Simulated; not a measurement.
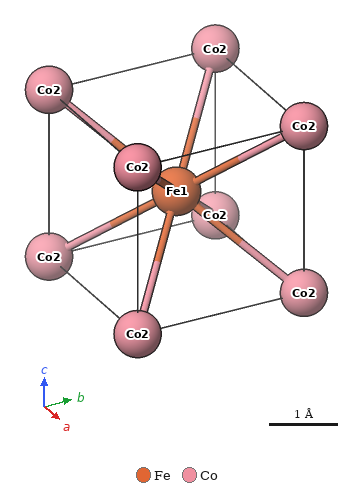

**Figure 1.** The structure (ball-and-stick view of the cell of the calculation, seen at an oblique angle; atoms are numbered from 1 in the order of the input). An atom can appear more than once, as a periodic image. Near neighbours in the periodic cell (some may lie outside the picture): Fe has 8 Co at 2.43 Å; Co has 8 Fe at 2.43 Å.

# FeCo: a changed input and its effect

System: FeCo (Pm-3m, 2 atoms in the cell).
Method of run 1: DFT, PBEsol, plane waves, PAW, Ueff = 5 eV on Co d, spin-polarised.

The structure derives from an entry of the Crystallography Open Database. Text and figures count atoms from 1; the logs count them from 0 in places.

Input, run 1:
```yaml
crystal:
  lattice:
    - [2.800416293, 0.0, 0.0]
    - [0.0, 2.800416293, 0.0]
    - [0.0, 0.0, 2.800416293]
  atoms:
    - { symbol: Fe, position: [0.5, 0.5, 0.5], spin: 2.99 }
    - { symbol: Co, position: [0.0, 0.0, 0.0], spin: 1.98 }
kpoints:
  mp_grid: { grid: [12, 12, 12] }
hamiltonian:
  xc: pbesol
  hubbard: { sites: [{ species: Co, l: d, u_eff: 5.0 }], double_counting: amf }
scf:
  occupations: { method: gaussian, width: 0.1 }
  mixing: { algorithm: broyden, beta: 0.05 }
output:
  forces: true
  eigenvalues: true
  stress: true
magnetization:
  spin_polarized: true
accuracy: high
```

Command:
```bash
dft run input.yaml --threads 2 --pin off --max-ram 5120MiB --backend cpu --events-out ev --progress --plain --runs-dir out
```

Hardware: 2 threads of Intel Xeon @ 2.50GHz (Skylake/Cascade Lake), 32 GiB of memory available, shared host.

Output, shortened to warnings, some set-up lines, iterations and results (run 1):
```
Basis set: ecut = 420 eV, 437 PW (Γ), exchange–correlation on 48×48×48 points (8 copies of the dense FFT grid, shifted against one another)
Symmetry: 48 space group operations
k-points: 84 of 1728
Initial density: superposition of atomic densities (chi_scale 0.1, normalization cell)
[...]
SCF iter   1: F=—  HF=-9541.790751 eV  |F-HF|=—  |Δ(HF+E_count)|=         —  Δρ=6.32e-2 (↑3.88e-2 ↓6.32e-2)  dr2=1.39e0  dr2_m=1.35e-1  M=4.515 μB ∫|m|=4.547 μB  β_m=0.05  …
SCF iter   2: F=—  HF=-9541.794968 eV  |F-HF|=—  |Δ(HF+E_count)|=   4.22e-3  Δρ=5.65e-2 (↑3.26e-2 ↓5.65e-2)  dr2=9.34e-1  dr2_m=1.26e-1  M=4.516 μB ∫|m|=4.553 μB  β_m=0.05  …
SCF iter   3: F=—  HF=-9541.738509 eV  |F-HF|=—  |Δ(HF+E_count)|=   5.65e-2  Δρ=4.61e-2 (↑1.78e-2 ↓4.61e-2)  dr2=2.43e-1  dr2_m=1.39e-1  M=4.508 μB ∫|m|=4.555 μB  β_m=0.05  …
SCF iter   4: F=—  HF=-9541.729032 eV  |F-HF|=—  |Δ(HF+E_count)|=   9.48e-3  Δρ=3.02e-2 (↑2.18e-2 ↓3.02e-2)  dr2=1.86e-2  dr2_m=1.28e-1  M=4.501 μB ∫|m|=4.552 μB  β_m=0.05  …
SCF iter   5: F=—  HF=-9541.777111 eV  |F-HF|=—  |Δ(HF+E_count)|=   4.81e-2  Δρ=3.10e-2 (↑2.03e-2 ↓3.10e-2)  dr2=5.18e-2  dr2_m=1.18e-1  M=4.504 μB ∫|m|=4.558 μB  β_m=0.05  …
[... 41 lines ...]
SCF iter  47: F=—  HF=-9542.623609 eV  |F-HF|=—  |Δ(HF+E_count)|=  6.91e-11  Δρ=1.40e-7 (↑1.40e-7 ↓1.18e-7)  dr2=3.50e-12  dr2_m=2.03e-12  M=4.416 μB ∫|m|=4.569 μB  β_m=0.20  …
SCF iter  48: F=—  HF=-9542.623609 eV  |F-HF|=—  |Δ(HF+E_count)|=  4.91e-11  Δρ=1.19e-7 (↑1.08e-7 ↓1.19e-7)  dr2=3.04e-12  dr2_m=1.23e-12  M=4.416 μB ∫|m|=4.569 μB  β_m=0.20  …
SCF iter  49: F=—  HF=-9542.623609 eV  |F-HF|=—  |Δ(HF+E_count)|=  2.00e-11  Δρ=1.09e-7 (↑1.09e-7 ↓1.05e-7)  dr2=2.38e-12  dr2_m=1.06e-12  M=4.416 μB ∫|m|=4.569 μB  β_m=0.20  …
SCF iter  50: F=-9542.623609 eV  HF=-9542.623609 eV  |F-HF|=0.00e0  |Δ(HF+E_count)|=  8.91e-11  Δρ=3.41e-8 (↑3.41e-8 ↓3.39e-8)  dr2=2.71e-14  dr2_m=2.11e-13  M=4.416 μB …
SCF 1 converged in 50 iterations: F = -9542.623609 eV  dr2 = 2.71e-14
this state was not tested for a lower state beside it, because the mixer in use, unlike msr1, does not test its closes by its own steps (another_mixer; see scf.mixing.algorithm and scf.lower_state_search)
SCF converged after 50 iterations
Magnetization: 4.4160 μB (18.7080 up, 14.2920 down)
Absolute magnetization: 4.5699 μB (∫|ρ↑−ρ↓|, with the PAW one-centre terms)
Spin contamination: 0.0822 ħ² per cell (⟨S²⟩ above its minimum at these occupations)
Per-site moments (μB) at R_I (Å): [(2.6494013587702256, 1.0004080560003112), (1.8034787776301924, 1.0004080560003112)]
Free energy (F): -9542.623609 eV
Harris-Foulkes:  -9542.623609 eV  (|F-HF|=0.00e0)
Internal energy: -9542.616288 eV  (E = F + TS)
E sigma→0 (E₀):  -9542.619948 eV
Entropy (-TS):   -0.007321 eV (-3.661 meV/atom)
Fermi energy:    19.174624 eV
--- Per-component energies (eV) ---
  E_band       = -451.357902
  E_kinetic    = 803.856481
  E_local      = -4877.102573  (includes V_loc(G=0)·N_el)
  E_nonlocal   = 678.548547
  E_hartree    = 2044.191088
  E_xc         = -274.951196
  E_vxc        = -356.034290  (∫ρ·V_xc dr)
  E_hubbard    = -1.400865  (on-site DFT+U / exact-exchange correction)
  E_vhub       = -2.801731  (the Hubbard potential's part of the band-sum identity)
  E_paw        = -2818.946076  (= ΣΔE_a)
  E_vpaw       = -786.207465  (= ΣTr[D̂ρ^β])
  E_aug_tail   = 0.000960  (compensation charges beyond the density's cutoff)
  E_ewald      = -5097.180272
  E_core_change = 0.367621  (= ΣΔE_core)
  E_smearing   = -0.007321  (= −TS)
  E_closure    = -0.000000  (closes the sum)
  Σ components = -9542.623609   (vs F -9542.623609, Δ=0.00e0)
DFT+U double counting: amf (around mean field; hamiltonian.hubbard.double_counting)
--- Forces (eV/Å), atoms counted from 1 ---
  atom   1  Fe     0.00000000    -0.00000000     0.00000000
  atom   2  Co    -0.00000000     0.00000000     0.00000000
  max |Σ_I F_I| component: 8.68e-30 eV/Å
--- Stress (GPa, compression-positive) ---
        9.477930       0.000000       0.000000
       -0.000000       9.477930      -0.000000
        0.000000      -0.000000       9.477930
  P = ⅓ Tr σ = 9.4779 GPa (94.779 kbar)
Occupation matrices written to [file]
```

For run 2 the input was changed thus:
```diff
+basis:
+  ecutwfc: 420
-  hubbard: { sites: [{ species: Co, l: d, u_eff: 5.0 }], double_counting: amf }
-  mixing: { algorithm: broyden, beta: 0.05 }
+  populations: true
-accuracy: high
```

What does this change do to the results?

The total energies belong to different models, so their difference says nothing on which is more stable or more accurate. The net moment of the cell goes from 4.42 to 4.50 μB. The pressure goes from 9.48 to 0.42 GPa. The SCF takes 11 iterations against 50. On the same kind of shared host run 2 took about 0.37 times as long.

Output, shortened to warnings, some set-up lines, iterations and results (run 2):
```
Basis set: ecut = 420 eV, 437 PW (Γ), exchange–correlation on 40×40×40 points (8 copies of the dense FFT grid, shifted against one another)
Symmetry: 48 space group operations
k-points: 84 of 1728
Initial density: superposition of atomic densities (chi_scale 0.1, normalization cell)
[...]
SCF iter   1: F=—  HF=-9541.765776 eV  |F-HF|=—  |Δ(HF+E_count)|=         —  Δρ=1.00e-1 (↑5.56e-2 ↓1.00e-1)  dr2=2.89e0  dr2_m=2.22e-1  M=4.583 μB ∫|m|=4.647 μB  β_m=0.30  …
SCF iter   2: F=—  HF=-9540.818531 eV  |F-HF|=—  |Δ(HF+E_count)|=   9.47e-1  Δρ=4.69e-2 (↑1.38e-2 ↓4.69e-2)  dr2=3.31e-1  dr2_m=1.32e-1  M=4.611 μB ∫|m|=4.707 μB  β_m=0.38  …
SCF iter   3: F=—  HF=-9541.328092 eV  |F-HF|=—  |Δ(HF+E_count)|=   5.10e-1  Δρ=1.93e-2 (↑1.93e-2 ↓1.68e-2)  dr2=4.24e-2  dr2_m=4.72e-2  M=4.564 μB ∫|m|=4.706 μB  β_m=0.48  …
SCF iter   4: F=—  HF=-9541.666991 eV  |F-HF|=—  |Δ(HF+E_count)|=   3.39e-1  Δρ=2.55e-2 (↑1.81e-2 ↓2.55e-2)  dr2=2.46e-1  dr2_m=1.74e-2  M=4.537 μB ∫|m|=4.694 μB  β_m=0.41  …
SCF iter   5: F=—  HF=-9541.823859 eV  |F-HF|=—  |Δ(HF+E_count)|=   1.57e-1  Δρ=8.60e-3 (↑8.60e-3 ↓6.67e-3)  dr2=2.15e-2  dr2_m=4.79e-3  M=4.522 μB ∫|m|=4.697 μB  β_m=0.71  …
SCF iter   6: F=—  HF=-9541.905055 eV  |F-HF|=—  |Δ(HF+E_count)|=   8.12e-2  Δρ=3.08e-3 (↑3.08e-3 ↓8.22e-4)  dr2=1.19e-3  dr2_m=4.46e-4  M=4.495 μB ∫|m|=4.691 μB  β_m=0.64  …
SCF iter   7: F=—  HF=-9541.905102 eV  |F-HF|=—  |Δ(HF+E_count)|=   4.75e-5  Δρ=8.81e-4 (↑8.81e-4 ↓5.98e-4)  dr2=4.02e-5  dr2_m=8.82e-5  M=4.497 μB ∫|m|=4.692 μB  β_m=0.82  …
SCF iter   8: F=—  HF=-9541.905247 eV  |F-HF|=—  |Δ(HF+E_count)|=   1.44e-4  Δρ=1.36e-4 (↑3.03e-5 ↓1.36e-4)  dr2=1.49e-6  dr2_m=1.06e-6  M=4.496 μB ∫|m|=4.692 μB  β_m=0.82  …
SCF iter   9: F=—  HF=-9541.905246 eV  |F-HF|=—  |Δ(HF+E_count)|=   8.68e-7  Δρ=2.60e-5 (↑2.60e-5 ↓1.93e-5)  dr2=3.13e-7  dr2_m=1.51e-8  M=4.496 μB ∫|m|=4.692 μB  β_m=0.89  …
SCF iter  10: F=—  HF=-9541.905246 eV  |F-HF|=—  |Δ(HF+E_count)|=   2.36e-8  Δρ=1.74e-6 (↑4.48e-7 ↓1.74e-6)  dr2=7.81e-10  dr2_m=1.61e-10  M=4.496 μB ∫|m|=4.692 μB  β_m=0.86  …
SCF iter  11: F=-9541.905246 eV  HF=-9541.905246 eV  |F-HF|=3.28e-9  |Δ(HF+E_count)|=  5.97e-10  Δρ=3.68e-6 (↑9.31e-7 ↓3.68e-6)  dr2=3.70e-9  dr2_m=4.18e-10  M=4.496 μB …
SCF 1 converged in 11 iterations: F = -9541.905246 eV  dr2 = 3.70e-9
SCF converged after 11 iterations
Magnetization: 4.4956 μB (18.7478 up, 14.2522 down)
Absolute magnetization: 4.6920 μB (∫|ρ↑−ρ↓|, with the PAW one-centre terms)
Spin contamination: 0.0640 ħ² per cell (⟨S²⟩ above its minimum at these occupations)
Per-site moments (μB) at R_I (Å): [(2.743969238954062, 1.0004080560003112), (1.8157299065317285, 1.0004080560003112)]
Free energy (F): -9541.905246 eV
Harris-Foulkes:  -9541.905246 eV  (|F-HF|=3.28e-9)
Internal energy: -9541.899511 eV  (E = F + TS)
E sigma→0 (E₀):  -9541.902378 eV
Entropy (-TS):   -0.005735 eV (-2.868 meV/atom)
Fermi energy:    19.222896 eV
--- Per-component energies (eV) ---
  E_band       = -450.852309
  E_kinetic    = 803.715989
  E_local      = -4874.709244  (includes V_loc(G=0)·N_el)
  E_nonlocal   = 676.840383
  E_hartree    = 2042.196852
  E_xc         = -274.986844
  E_vxc        = -356.094459  (∫ρ·V_xc dr)
  E_paw        = -2818.144939  (= ΣΔE_a)
  E_vpaw       = -785.001807  (= ΣTr[D̂ρ^β])
  E_aug_tail   = 0.000944  (compensation charges beyond the density's cutoff)
  E_ewald      = -5097.180272
  E_core_change = 0.367621  (= ΣΔE_core)
  E_smearing   = -0.005735  (= −TS)
  E_closure    = 0.000000  (closes the sum)
  Σ components = -9541.905246   (vs F -9541.905246, Δ=0.00e0)
--- Forces (eV/Å), atoms counted from 1 ---
  atom   1  Fe     0.00000000     0.00000000    -0.00000000
  atom   2  Co    -0.00000000     0.00000000     0.00000000
  max |Σ_I F_I| component: 4.08e-30 eV/Å
--- Stress (GPa, compression-positive) ---
        0.416388       0.000000       0.000000
        0.000000       0.416388       0.000000
        0.000000       0.000000       0.416388
  P = ⅓ Tr σ = 0.4164 GPa (4.164 kbar)
--- Löwdin populations: 2 sites ---
  site symbol       q [e]    m [muB]
     0     Fe     15.7525     2.8128
     1     Co     16.7652     1.8107
  spilling = 0.014614 (of n_electrons = 33.000000)
```

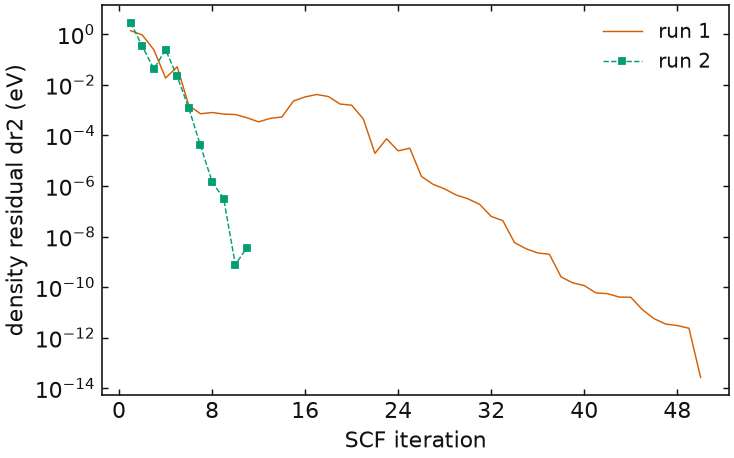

**Figure 2.** Convergence of the two runs: density residual dr2 against the SCF iteration. Run 1 takes 50 iterations in all, and run 2 takes 11.

The two runs side by side:

| quantity | run 1 | run 2 |
| --- | --- | --- |
| outcome | converged | converged |
| free energy per atom (eV) | −4771.3118 | −4770.9526 |
| energy per atom, smearing taken to zero (eV) | −4771.3100 | −4770.9512 |
| gap on the mesh (eV) | 0.00 | 0.00 |
| net moment of the cell (μB) | 4.42 | 4.50 |
| absolute moment of the cell (μB) | 4.57 | 4.69 |
| pressure (GPa) | 9.48 | 0.42 |
| largest force (eV/Å) | 0.000 | 0.000 |
| SCF iterations | 50 | 11 |
| irreducible k-points | 84 | 84 |
| plane waves at Γ | 437 | 437 |
| wall time (shared host) | 13 s | 4.9 s |

For run 1: Warnings: no lower state was ruled out. The cell is under a pressure of 9.5 GPa at this level, so it is not at its volume of zero pressure.
